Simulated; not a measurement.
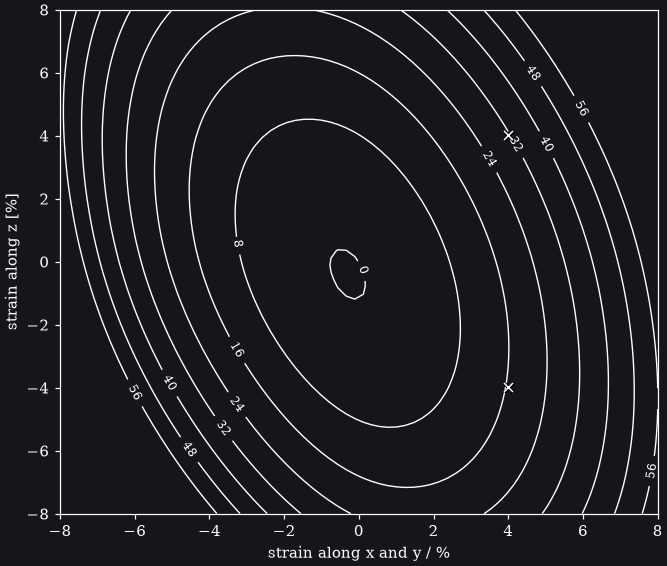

Energy landscape of Na₂S (Fm-3m, No. 225; 3 atoms in the cell). The cell is strained homogeneously, by one strain along x and y and another along z, with fractional coordinates fixed (x, y and z along the cube axes). First axis: strain along x and y. Second axis: strain along z. The scan uses a 5 × 5 grid. At 2 points there is no value. Points are written as (first, second). Energies: meV/atom, counted from the lowest grid point. The reference cell is the one listed in the database, not relaxed at this level. All numbers below come from DFT PBEsol, scalar-relativistic, plane waves, PAW. Settings: cutoff 420 eV, k-mesh 8×8×8, gaussian smearing 0.05 eV, no spin polarisation.

The picture shows contour lines labelled in meV/atom (none above 56), crosses at grid points without a value. Between grid points the surface is interpolated. 

**Describe this landscape.**

The lowest grid point is at (0 %, 0 %). No other kind of well shows on this grid. The highest grid point, (−8 %, −8 %), lies 145 meV/atom above the lowest. Round the minimum the valley is somewhat tilted: raising strain along x and y shifts the best value of strain along z downwards (coupling k₁₂/√(k₁₁k₂₂) about 0.4). The gap on the k-mesh is 2.4 eV at the lowest point and runs from 1.7 to 3.3 eV over the map.
